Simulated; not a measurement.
# Single-point calculation of In2GaAs3 (part 2 of 2)

In2GaAs3 (6 atoms in the cell); DFT PBE, spin-orbit coupling, plane waves, PAW; cutoff 420 eV, 12×12×12 k-mesh, Gaussian smearing of 0.1 eV. The structure derives from a Materials Project entry. It belongs to a series of runs on one base structure; here: spin orbit: on.

Geometry of the input (Å; fractional positions):
```
-2.1402  2.1402  9.0601
2.1402  -2.1402  9.0601
2.1402  2.1402  -9.0601
In 0.3368  0.3368  0.0000
In 0.6632  0.6632  0.0000
Ga 0.0000  0.0000  0.0000
As 0.2500  0.7500  0.5000
As 0.5755  0.0755  0.5000
As 0.9245  0.4245  0.5000
```

Output, continued
```
  k-point 0: bands = ["-28.3033", "-28.3033", "-28.3033", "-28.3033", "-28.2955", "-28.2955", "-28.2954", "-28.2954", "-28.2228", "-28.2228", "-28.2183", "-28.2183", "-27.5782", "-27.5782", "-27.5781", "-27.5781", "-27.5714", "-27.5714", "-27.5709", "-27.5709", "-27.5670", "-27.5670", "-27.5670", "-27.5670", "-27.4964", "-27.4964", "-27.4946", "-27.4946", "-27.4890", "-27.4890", "-7.8569", "-7.8569", "-7.8515", "-7.8515", "-7.6455", "-7.6455", "-7.6229", "-7.6229", "-7.5959", "-7.5959", "-7.5798", "-7.5798", "-7.4184", "-7.4184", "-7.3872", "-7.3872", "-7.3715", "-7.3715", "-6.8398", "-6.8398", "-6.8117", "-6.8117", "-6.7345", "-6.7345", "-6.7281", "-6.7281", "-6.7229", "-6.7229", "-6.7187", "-6.7187", "-4.6160", "-4.6160", "-3.3978", "-3.3978", "-3.2815", "-3.2815", "2.2814", "2.2814", "2.3817", "2.3817", "4.9995", "4.9995", "5.0532", "5.0532", "5.4784", "5.4784", "5.4898", "5.4898", "6.6858", "6.6858", "6.8848", "6.8848", "7.2099", "7.2099", "7.2502", "7.2502", "8.8362", "8.8362", "8.8849", "8.8849", "9.5078", "9.5078", "9.9586", "9.9586", "10.7180", "10.7180", "11.0901", "11.0901", "11.0973", "11.0973", "14.1928", "14.1928"]
  k-point 1: bands = ["-28.3033", "-28.3033", "-28.3033", "-28.3032", "-28.2955", "-28.2955", "-28.2955", "-28.2954", "-28.2229", "-28.2228", "-28.2182", "-28.2182", "-27.5782", "-27.5782", "-27.5781", "-27.5780", "-27.5714", "-27.5713", "-27.5710", "-27.5710", "-27.5670", "-27.5670", "-27.5670", "-27.5669", "-27.4964", "-27.4964", "-27.4947", "-27.4946", "-27.4890", "-27.4890", "-7.8619", "-7.8573", "-7.8494", "-7.8484", "-7.6573", "-7.6328", "-7.6256", "-7.6182", "-7.5979", "-7.5974", "-7.5831", "-7.5776", "-7.4252", "-7.4115", "-7.3890", "-7.3853", "-7.3741", "-7.3697", "-6.8628", "-6.8202", "-6.8153", "-6.8036", "-6.7402", "-6.7373", "-6.7320", "-6.7299", "-6.7258", "-6.7232", "-6.7173", "-6.7157", "-4.5265", "-4.5257", "-3.3458", "-3.3405", "-3.2403", "-3.2380", "2.1551", "2.1726", "2.2824", "2.2970", "4.8072", "4.8733", "4.9023", "4.9328", "5.3604", "5.3770", "5.4201", "5.4442", "5.6970", "5.7013", "6.7609", "6.7858", "6.9558", "6.9801", "8.1401", "8.1428", "9.2409", "9.2824", "9.2966", "9.2991", "9.8065", "9.8743", "10.1354", "10.1925", "10.5880", "10.5890", "11.2439", "11.2876", "11.4181", "11.4704", "13.1365", "13.1394"]
  k-point 2: bands = ["-28.3033", "-28.3033", "-28.3033", "-28.3032", "-28.2955", "-28.2955", "-28.2954", "-28.2953", "-28.2229", "-28.2228", "-28.2182", "-28.2182", "-27.5782", "-27.5781", "-27.5780", "-27.5779", "-27.5714", "-27.5713", "-27.5710", "-27.5710", "-27.5670", "-27.5669", "-27.5669", "-27.5669", "-27.4964", "-27.4964", "-27.4946", "-27.4946", "-27.4890", "-27.4889", "-7.8650", "-7.8619", "-7.8489", "-7.8415", "-7.6649", "-7.6264", "-7.6236", "-7.6199", "-7.6030", "-7.5956", "-7.5834", "-7.5788", "-7.4291", "-7.4072", "-7.3897", "-7.3846", "-7.3761", "-7.3684", "-6.8800", "-6.8289", "-6.7986", "-6.7922", "-6.7490", "-6.7478", "-6.7405", "-6.7325", "-6.7275", "-6.7237", "-6.7158", "-6.7118", "-4.2666", "-4.2655", "-3.1974", "-3.1895", "-3.1274", "-3.1241", "1.8497", "1.8797", "2.0655", "2.0943", "4.2583", "4.2925", "4.4900", "4.4933", "4.6388", "4.6401", "5.4309", "5.4494", "5.4691", "5.4981", "6.2621", "6.3233", "6.3913", "6.4385", "9.1931", "9.1956", "9.8826", "9.9356", "10.0350", "10.0914", "10.2806", "10.3371", "10.4099", "10.5306", "10.7644", "10.8878", "11.9111", "11.9627", "12.0311", "12.0960", "12.1618", "12.3116"]
  k-point 162: bands = ["-28.3033", "-28.3033", "-28.3033", "-28.3033", "-28.2955", "-28.2955", "-28.2954", "-28.2954", "-28.2228", "-28.2228", "-28.2183", "-28.2183", "-27.5782", "-27.5782", "-27.5781", "-27.5781", "-27.5714", "-27.5714", "-27.5709", "-27.5709", "-27.5670", "-27.5670", "-27.5670", "-27.5670", "-27.4964", "-27.4964", "-27.4946", "-27.4946", "-27.4890", "-27.4890", "-7.8570", "-7.8570", "-7.8515", "-7.8515", "-7.6458", "-7.6458", "-7.6224", "-7.6224", "-7.5954", "-7.5954", "-7.5804", "-7.5804", "-7.4188", "-7.4188", "-7.3871", "-7.3871", "-7.3715", "-7.3715", "-6.8362", "-6.8362", "-6.8164", "-6.8164", "-6.7359", "-6.7359", "-6.7276", "-6.7276", "-6.7230", "-6.7230", "-6.7179", "-6.7179", "-4.3735", "-4.3735", "-4.1193", "-4.1193", "-2.6887", "-2.6887", "1.2654", "1.2654", "4.4109", "4.4109", "4.4837", "4.4837", "4.7899", "4.7899", "4.8361", "4.8361", "6.1827", "6.1827", "6.1832", "6.1832", "6.4839", "6.4839", "6.4940", "6.4940", "8.6388", "8.6388", "8.6471", "8.6471", "9.3709", "9.3709", "9.4833", "9.4833", "9.9061", "9.9061", "10.1343", "10.1343", "12.0354", "12.0354", "12.0697", "12.0697", "12.2943", "12.2943"]
--- Löwdin populations: 6 sites ---
  site symbol       q [e]
     0     In     12.7233
     1     In     12.7233
     2     Ga     12.9247
     3     As     15.2479
     4     As     15.1351
     5     As     15.1351
  spilling = 0.001318 (of n_electrons = 84.000000)
```

File populations.tsv
```
# site	symbol	l	j	q
# orbitals = lowdin
# n_electrons = 84.000000
# spilling = 0.001318
0	In	0_5S	0.5	1.104925
0	In	1_5P	0.5	0.576229
0	In	1_5P	1.5	1.058373
0	In	2_4D	1.5	3.993986
0	In	2_4D	2.5	5.989762
1	In	0_5S	0.5	1.104925
1	In	1_5P	0.5	0.576229
1	In	1_5P	1.5	1.058373
1	In	2_4D	1.5	3.993986
1	In	2_4D	2.5	5.989762
2	Ga	0_4S	0.5	1.184590
2	Ga	1_4P	0.5	0.596017
2	Ga	1_4P	1.5	1.153430
2	Ga	2_3D	1.5	3.996371
2	Ga	2_3D	2.5	5.994335
3	As	0_4S	0.5	1.546363
3	As	1_4P	0.5	1.265338
3	As	1_4P	1.5	2.438787
3	As	2_3D	1.5	3.998995
3	As	2_3D	2.5	5.998378
4	As	0_4S	0.5	1.540328
4	As	1_4P	0.5	1.229396
4	As	1_4P	1.5	2.367890
4	As	2_3D	1.5	3.999026
4	As	2_3D	2.5	5.998417
5	As	0_4S	0.5	1.540328
5	As	1_4P	0.5	1.229396
5	As	1_4P	1.5	2.367890
5	As	2_3D	1.5	3.999026
5	As	2_3D	2.5	5.998417
```

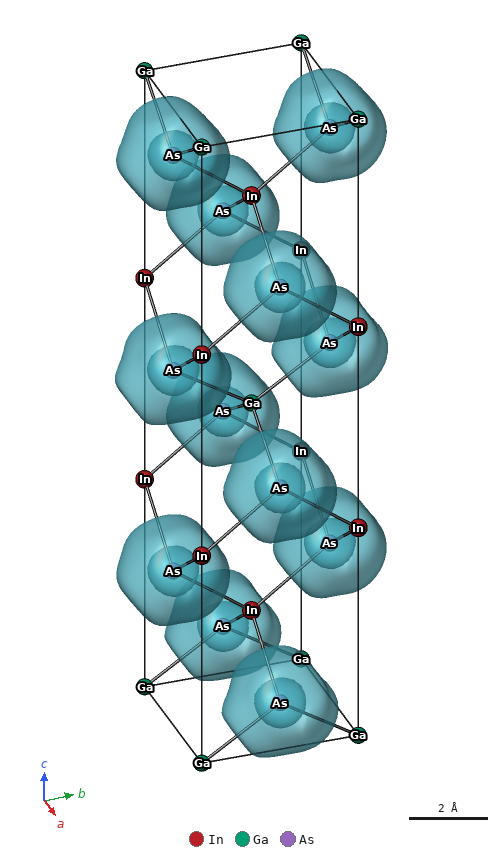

Figure 1. Isosurface of the ELF at 0.55 (cyan), seen at an oblique angle. Core shells and regions of very low density are left out. Sticks mark near contacts. The outline is the cell set on symmetry axes. The plotted fields are those of the smooth pseudo-waves, so they aren't physical inside the PAW spheres.

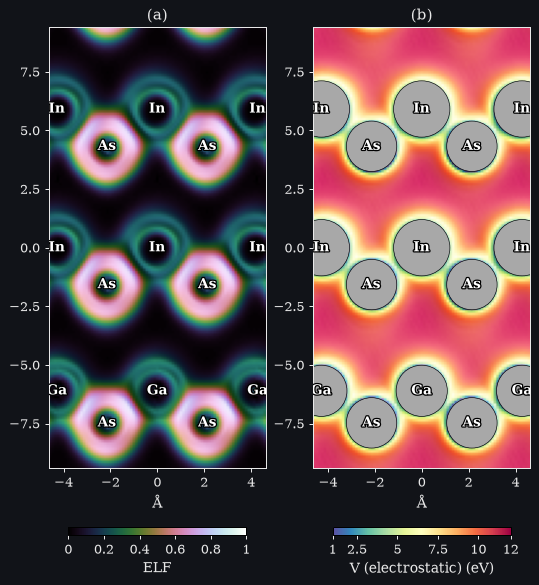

Figure 2. (a) electron localisation function; (b) electrostatic potential (local pseudopotential plus Hartree) felt by an electron on the (010) plane of the conventional cell. Grey discs, where drawn, cover atomic cores. Ga–As (2.54 Å): the ELF peaks at about 0.80 between the atoms, as expected for localised, shared-pair bonding. In–As (2.66 Å): the ELF peaks at about 0.75 between the atoms, which marks a shared electron pair. The strong features right at Ga lie inside the PAW spheres (semicore, d or f shells) and say nothing about bonding. Outside the cores the potential energy rises away from the atoms and is highest about 2.5 Å from the nearest atoms; outside the discs it spans about 10 eV, and its zero is arbitrary.

Run time: the PBE single point with spin-orbit coupling behind this (6 atoms in its input) needed 29 min of wall time on one thread of Intel Xeon at 2.7 GHz, with a peak memory of 2.5 GiB. The command was `dft run input.yaml --threads 1 --pin off --max-ram 2560MiB --backend cpu --events-out ev --progress --plain --runs-dir out`. The host was shared, and the program was a development build.
